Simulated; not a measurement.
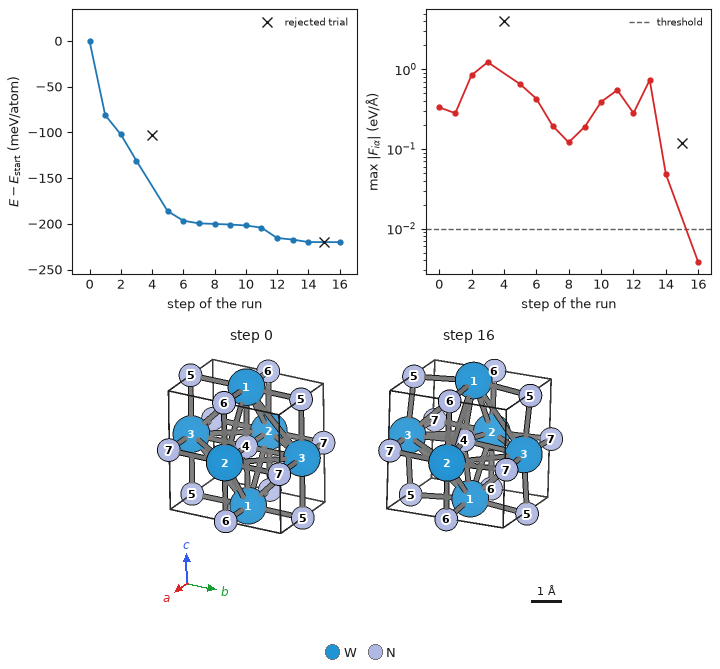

First and last geometry of a relaxation of crystalline W₃N₄ (set up in P1), with the history of the run. The picture is a ball-and-stick view of the cell of the calculation, seen slightly off an axis.

Case: cell sheared at random, sigma 0.1, atoms nudged by 0.01 Å; relaxed back.

All numbers below come from an electronic-structure code, DFT PBE, scalar-relativistic, plane waves, PAW.

Input
```yaml
crystal:
  lattice:
    - [4.3883358165, 0.0246600955, 0.0887277527]
    - [0.0246600955, 4.0419376807, -0.2375378142]
    - [0.0887277527, -0.2375378142, 4.2181367132]
  atoms:
    - { symbol: W, position: [0.4966230658, 0.5042042926, -8.03582e-05] }
    - { symbol: W, position: [-0.0002713915, 0.5006793615, 0.4969697113] }
    - { symbol: W, position: [0.4997231128, -0.0003850525, 0.503696336] }
    - { symbol: "N", position: [0.5012169526, 0.4980416887, 0.4996653524] }
    - { symbol: "N", position: [0.4980228584, -0.0014080255, -0.0018856682] }
    - { symbol: "N", position: [0.000402086, 0.502156331, 0.0009916409] }
    - { symbol: "N", position: [0.0042833161, -0.0032885958, 0.5006429858] }
basis:
  ecutwfc: 420
kpoints:
  mp_grid: { grid: [8, 8, 8] }
hamiltonian:
  xc: pbe
scf:
  occupations: { method: gaussian, width: 0.15 }
output:
  forces: true
  stress: true
  eigenvalues: true
  write_density: true
  write_potential: true
  elf: true
  volumetric_format: npy
relax:
  adjacent_minimum: "off"
  f_tol: 0.01
  max_steps: 80
  cell: { stress_tol: 0.1 }
```

Run as
```bash
dft run input.yaml --threads 2 --pin off --max-ram 5120MiB --backend cpu --events-out ev --progress --plain --runs-dir out
```

Did the run converge, and what did it change?

Answer. The run was cut off at its time limit before it had confirmed the relaxation, so the last structure need not be the relaxed one. The largest move relative to the cell is that of N4, 0.24 Å along [1 −1 1]. By element the largest moves are N 0.24 Å, W 0.19 Å. The volume changes by +0.8 %, with a 4.389 → 4.224 Å (−3.8 %), b 4.049 → 4.218 Å (+4.2 %), c 4.226 → 4.222 Å (−0.1 %), α 96.6° → 91.7°, β 87.7° → 88.4°, γ 89.4° → 91.4°. Among the contacts that change: W1–W3 2.754 → 3.250 Å, W2–W3 2.997 → 2.635 Å, W1–W2 2.967 → 2.633 Å, W1–W2 (another image) 3.000 → 3.257 Å. Bond angles that change, for instance: W1–N4–W3 83.6° → 99.5°, W3–N4–W3 179.0° → 163.2°, W2–N4–W2 179.1° → 163.5°. Within 0.06 Å the space group is P1 at the start and R3m at the end; at a tighter tolerance small leftover displacements or strains of the cell lower it. After 14 accepted moves (16 points after the start) the energy has fallen by 220 meV per atom. The largest force component goes from 0.33 to 0.0038 eV/Å. Pressure: 5.95 GPa at the start and 0.01 GPa at the end. The line search rejected the trial steps at points 4, 15 of the run, counted from 0. Cost: 14 min on 2 threads of AMD EPYC 7R43 64-Core Processor (Zen 3), with other jobs on the host, peak memory 0.85 GiB.
